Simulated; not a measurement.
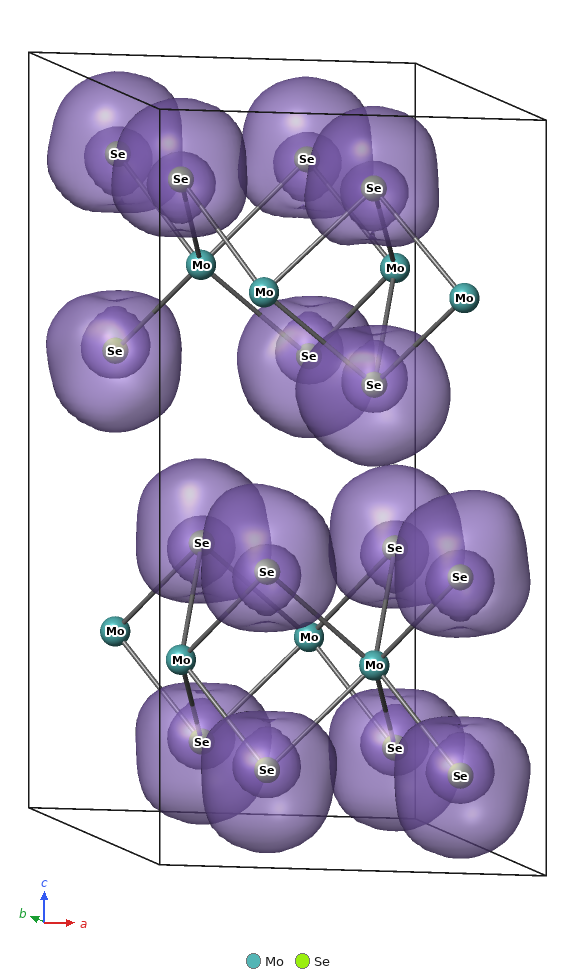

Mo8Se15 (cell charge +2, with a compensating background) (cell with a defect). Isosurface of the electron localisation function at 0.65 (purple), seen slightly off an axis. Only the valence region is drawn (cores and ρ < 0.01 e/Å³ removed). Sticks mark near contacts.

Computed without spin polarisation.

Level of theory: DFT PBE+D3(BJ), scalar-relativistic, plane waves, PAW.

> Identify the bonds, lone pairs and shells in this picture.

The ELF exceeds this value in 15 regions wrapped around Se (the valence shell of each), counted in one cell of 23 atoms. Regions shared between cells count once. Along the contacts the grid gives the following. Mo–Se (2.51 Å): the ELF is about 0.45 at the midpoint.

The PBE+D3(BJ) relaxation behind this (23 atoms in its input) took 2.9 min (wall time) on 4 threads of AMD EPYC 7B13 (Zen 3), with a peak memory of 2.4 GiB. The host was shared with other jobs. The program was a development build.
